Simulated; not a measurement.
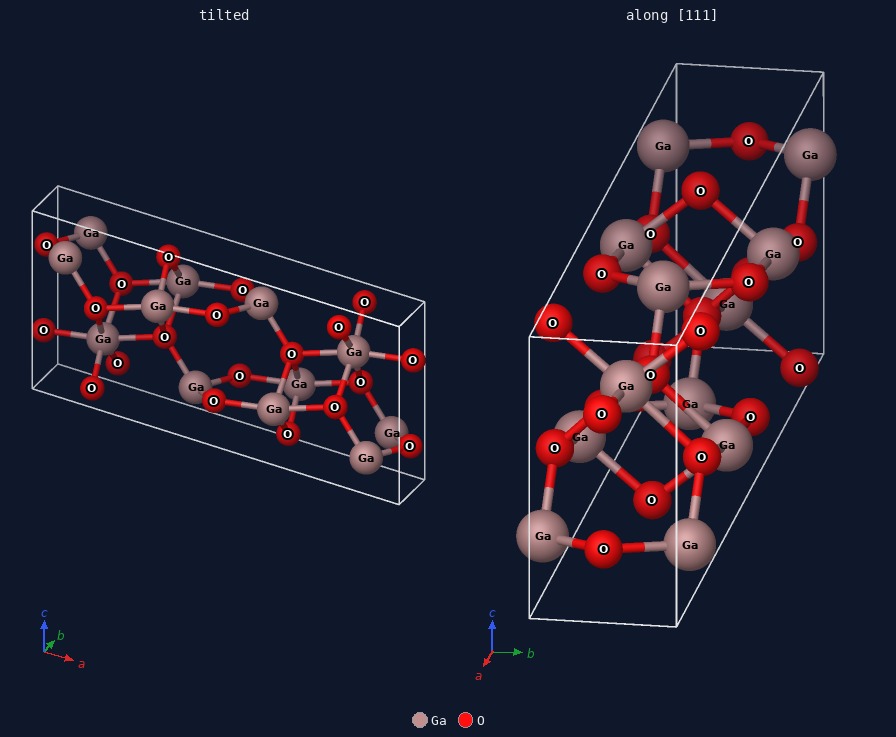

Crystal structure, ball-and-stick style, seen slightly off an axis and along [111]. The outline marks the conventional unit cell. Cell: a = 12.454 Å, b = 3.083 Å, c = 5.878 Å, α = 90.00°, β = 103.70°, γ = 90.00°.

Formula: Ga2O3. It takes space group C2/m (No. 12) on a base-centred monoclinic lattice. There are 20 atoms in the cell: 8 Ga, 12 O. Ga takes two kinds of site: 4i with six O in a distorted octahedral arrangement at about 2.0 to 2.1 Å; 4i with four O in a distorted tetrahedral arrangement at about 1.9 Å. O takes three kinds of site: 4i with three Ga in a distorted trigonal planar arrangement at about 1.9 to 2.0 Å; 4i with four Ga in a distorted tetrahedral arrangement at about 1.9 to 2.1 Å; 4i with three Ga at about 1.9 to 2.0 Å. The bonds build a three-dimensional framework.

The structure was taken from a structure listed in the Materials Project. The atoms were relaxed in a fixed cell with DFT PBE, scalar-relativistic, plane waves, PAW.

The PBE relaxation behind this (40 atoms in its input) took 60 s of wall time on 8 threads of Arm Neoverse V1, with a peak memory of 2 GiB. The host was shared with other jobs. The program was a development build.
